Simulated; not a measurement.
# Single-point calculation of Sn

The run: single-point calculation of Sn (1 atom in the cell). Method and program: DFT PBEsol, scalar-relativistic, plane waves, PAW, no spin polarisation.

The structure derives from an entry of the Crystallography Open Database. It belongs to a series of runs on one base structure; here: ratio of the length along z to the lengths across it x 0.96, volume and fractional coordinates fixed. Figures and captions count atoms from 1; the log counts them from 0 in places.

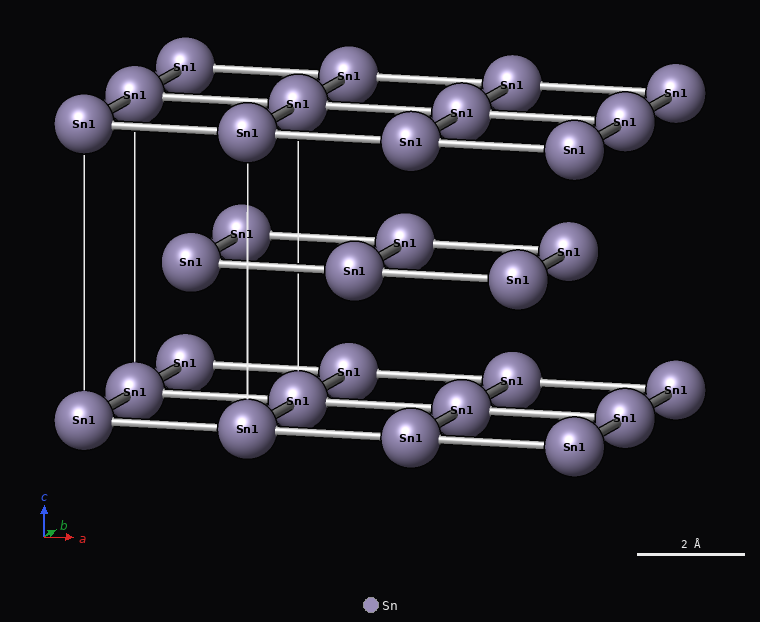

**Figure 1.** The structure (ball-and-stick view of the cell 2 times as large as that of the calculation, set on its symmetry axes, repeated 3 × 2 × 1, seen slightly off an axis; atoms are numbered from 1 in the order of the input). An atom can appear more than once, as a periodic image.

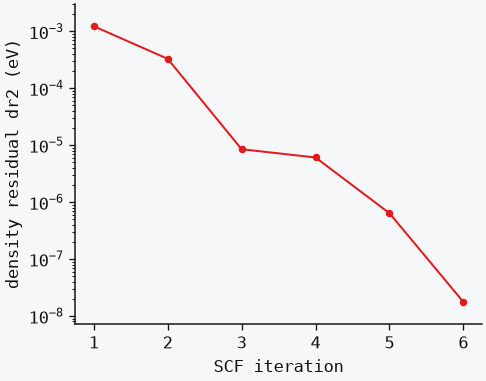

**Figure 2.** Convergence of the self-consistent field: density residual dr2 against the SCF iteration. The residual falls at every step.

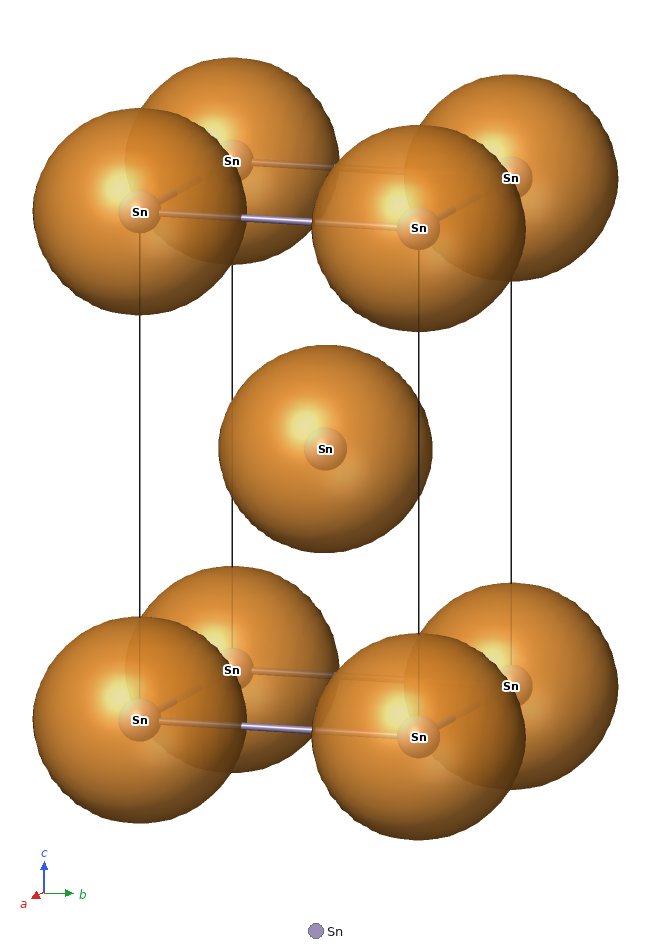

**Figure 3.** Isosurface of the valence charge density (pseudo) at 0.3 e/Å³ (orange), seen slightly off an axis. Sticks mark near contacts. The outline is the cell set on symmetry axes. At this value the density breaks into separate islands; it holds about 80 % of the electrons treated as valence (semicore included). It is pinched off along the Sn–Sn (3.23 Å) contacts. On the grid the lowest density along these lines, outside the cores, is 0.18 e/Å³ (Sn–Sn, 3.23 Å). The plotted fields are those of the smooth pseudo-waves, so they aren't physical inside the PAW spheres.

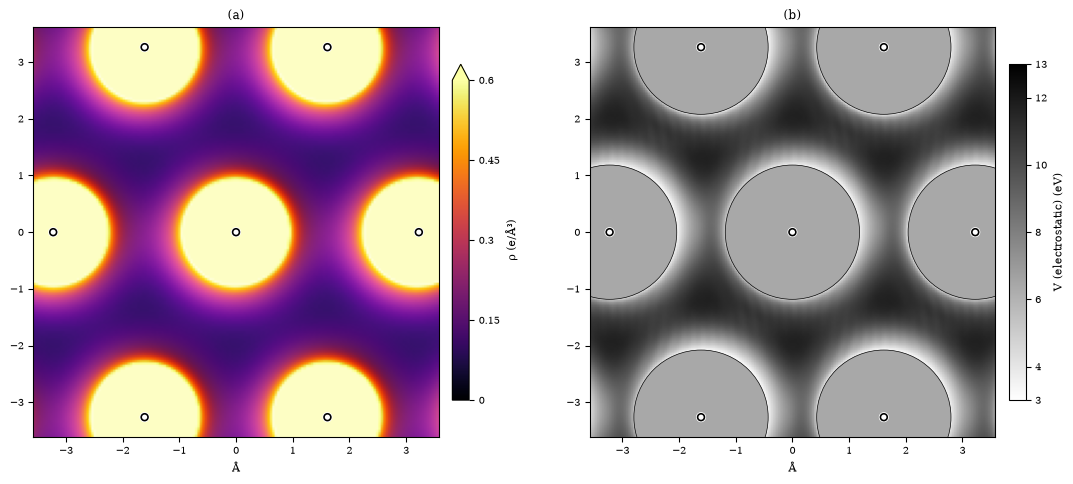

**Figure 4.** (a) valence pseudo-density; (b) electrostatic potential (local pseudopotential plus Hartree) felt by an electron on the (011) plane of the conventional cell. Circles mark the nuclei in the plane (Sn). Grey discs, where drawn, cover atomic cores. The section cuts through Sn sites. Sn–Sn (3.23 Å): ρ is about 0.18 e/Å³ halfway. Away from the nuclei the density in this plane falls to 0.08 e/Å³ at its lowest. Outside the cores the potential energy rises away from the atoms and is highest about 2.0 Å from the nearest atoms; outside the discs it spans about 8 eV, and its zero is arbitrary.

The input that produced these results follows, with the program's output.

## Input
```yaml
crystal:
  lattice:
    - [-1.6125438041, 1.6125438041, 2.8373715597]
    - [1.6125438041, -1.6125438041, 2.8373715597]
    - [1.6125438041, 1.6125438041, -2.8373715597]
  atoms:
    - { symbol: Sn, position: [0.0, 0.0, 0.0] }
basis:
  ecutwfc: 420
kpoints:
  mp_grid: { grid: [24, 24, 24] }
hamiltonian:
  xc: pbesol
scf:
  occupations: { method: gaussian, width: 0.15 }
output:
  forces: true
  stress: true
  eigenvalues: true
  write_density: true
  write_potential: true
  elf: true
  volumetric_format: npy
```

Command:
```bash
dft run input.yaml --threads 1 --pin off --max-ram 2560MiB --backend cpu --events-out ev --progress --plain --runs-dir out
```

## What the program printed
```
Engine: dft, x86_64-unknown-linux-gnu
Pseudopotentials: kind: paw
Pseudopotential: Sn, paw, valence charge 14, recommended cutoff 420 eV (normal), Sn.paw
Functional definition: PBEsol
  exchange = pbesol_x
  correlation = pbesol_c
Crystal: 1 atoms, lattice volume = 29.512 Å³
Basis set: ecut = 420 eV, 581 PW (Γ), exchange–correlation on 50×50×50 points (8 copies of the dense FFT grid, shifted against one another)
Bands: 11, of which v1, the nominal top of the filled ones, is band 7 counted from 1 (6 counted from 0)
Symmetry: 16 space group operations
Space group: I4/mmm (ITA 139), of the structure as read, at distance tolerance 3.1e-5 Å
k-points: 1063 of 13824
Non-local potential: Sn, projectors of the file, l = 0: 2, l = 1: 2, l = 2: 2, l = 3: 2
PAW form: soft (Blöchl's): semilocal exchange-correlation on the pseudo side does not see the compensation charge
PAW frozen core: Sn, regenerated for the run's functional, and the local potential with it (the file was generated under x = pbe(κ = 0.804, μ = 0.2195149727645171), c = pbe(β = 0.06672455060314922))
PAW one-centre angular grid: Sn, 590 points (default); XC on 64 Gauss nodes
Initial density: superposition of atomic densities (neutral atoms: chi_scale 0, normalization atom), corrected by the library's trained network
Initial wavefunctions: pseudopotential atomic-orbital guess
Functional: x = pbesol(κ = 0.804, μ = 0.12345679012345678), c = pbesol(β = 0.046)
SCF iter   1: F=—  HF=-5949.694700 eV  |F-HF|=—  |Δ(HF+E_count)|=         —  Δρ=2.66e-3  dr2=1.23e-3  ethr=1.77e-3  ⟨swp⟩=5.0  Hψ=67943  notcnv=0
preconditioner: auto → Kerker (q_TF=auto, 2.409 Å⁻¹)  [metal: Δε(μ)=0.005 eV  Ē_g=22.669 eV  σ=0.150 eV  W_gap=0.02  n_scr=10 (ndim 8)  ℏωp=25.6 eV  f_vac=0.000  D(μ)=0.60/eV (n_scr^D=0)]
SCF iter   2: F=—  HF=-5949.693577 eV  |F-HF|=—  |Δ(HF+E_count)|=   1.12e-3  Δρ=1.27e-3  dr2=3.29e-4  ethr=8.80e-6  ⟨swp⟩=2.1  Hψ=22474  notcnv=0  defer=1
SCF iter   3: F=—  HF=-5949.693464 eV  |F-HF|=—  |Δ(HF+E_count)|=   1.13e-4  Δρ=1.76e-4  dr2=8.49e-6  ethr=2.35e-6  ⟨swp⟩=2.0  Hψ=18893  notcnv=0  defer=1
SCF iter   4: F=—  HF=-5949.693463 eV  |F-HF|=—  |Δ(HF+E_count)|=   1.61e-6  Δρ=1.49e-4  dr2=6.08e-6  ethr=6.06e-8  ⟨swp⟩=2.0  Hψ=18979  notcnv=0  defer=1
SCF iter   5: F=—  HF=-5949.693458 eV  |F-HF|=—  |Δ(HF+E_count)|=   4.19e-6  Δρ=4.01e-5  dr2=6.38e-7  ethr=4.34e-8  ⟨swp⟩=2.2  Hψ=17907  notcnv=0  defer=1
SCF iter   6: F=-5949.693458 eV  HF=-5949.693458 eV  |F-HF|=1.64e-8  |Δ(HF+E_count)|=   4.82e-7  Δρ=6.69e-6  dr2=1.76e-8  ethr=7.14e-10  ⟨swp⟩=9.7  Hψ=81048  notcnv=0
SCF 1 converged in 6 iterations: F = -5949.693458 eV  dr2 = 1.76e-8
  greatest PAW one-centre occupation: 0.992 electrons in one spin orbital (limit 2), on the Sn atom at site 0 (counted from 0), in its partial waves of l = 2
SCF converged after 6 iterations
Free energy (F): -5949.693458 eV
Harris-Foulkes:  -5949.693458 eV  (|F-HF|=1.64e-8)
Internal energy: -5949.686746 eV  (E = F + TS)
E sigma→0 (E₀):  -5949.690102 eV
Entropy (-TS):   -0.006712 eV (-6.712 meV/atom)
Fermi energy:    9.559285 eV
--- Per-component energies (eV) ---
  E_band       = -97.897304
  E_kinetic    = 185.403961
  E_local      = -887.319084  (includes V_loc(G=0)·N_el)
  E_nonlocal   = -30.991956
  E_hartree    = 541.678115
  E_xc         = -379.157384
  E_vxc        = -96.597795  (∫ρ·V_xc dr)
  E_paw        = -4063.268642  (= ΣΔE_a)
  E_vpaw       = -351.754253  (= ΣTr[D̂ρ^β])
  E_aug_tail   = -0.000000  (compensation charges beyond the density's cutoff)
  E_ewald      = -1316.316596
  E_core_change = 0.284840  (= ΣΔE_core)
  E_smearing   = -0.006712  (= −TS)
  E_closure    = -0.000000  (closes the sum)
  Σ components = -5949.693458   (vs F -5949.693458, Δ=0.00e0)
--- Forces (eV/Å), atoms counted from 1 ---
  atom   1  Sn     0.00000000     0.00000000     0.00000000
  max |Σ_I F_I| component: 1.58e-30 eV/Å
--- Stress (GPa, compression-positive) ---
       -3.770564      -0.000000       0.000000
       -0.000000      -3.770564       0.000000
        0.000000      -0.000000      -5.502630
  P = ⅓ Tr σ = -4.3479 GPa (-43.479 kbar)
--- Band table (eV; the first three rows and the last of 1063) ---
  k-point 0: bands = ["-11.9817", "-11.9043", "-11.8430", "-11.8430", "-11.7616", "-1.0293", "15.8008", "16.7245", "16.7245", "20.5483", "20.5730"]
  k-point 1: bands = ["-11.9766", "-11.9023", "-11.8445", "-11.8425", "-11.7636", "-0.9779", "15.7131", "16.3815", "16.4955", "19.9729", "20.6343"]
  k-point 2: bands = ["-11.9619", "-11.8965", "-11.8490", "-11.8411", "-11.7695", "-0.8234", "15.4509", "15.6174", "15.9221", "19.1292", "20.2103"]
  k-point 1062: bands = ["-12.0113", "-11.9246", "-11.7692", "-11.7692", "-11.7448", "2.6345", "5.4158", "13.4261", "13.4261", "16.8045", "16.9449"]
```

## Summary

```json
{"quantity": "outcome", "value": "converged"}
{"quantity": "space group (tolerance 0.01 Å)", "value": "I4/mmm (139)"}
{"quantity": "electrons treated", "value": "14"}
{"quantity": "free energy", "value": "−5949.6935 eV"}
{"quantity": "Fermi energy", "value": "9.559 eV"}
{"quantity": "gap on the k-point mesh", "value": "none (metallic)"}
{"quantity": "pressure", "value": "−4.35 GPa"}
{"quantity": "largest force (length of the vector)", "value": "under 0.001 eV/Å"}
{"quantity": "hardware", "value": "1 thread of AMD EPYC (Zen 5), 32 GiB of memory available, shared host"}
{"quantity": "wall time", "value": "7.9 s"}
{"quantity": "peak memory", "value": "0.61 GiB"}
```
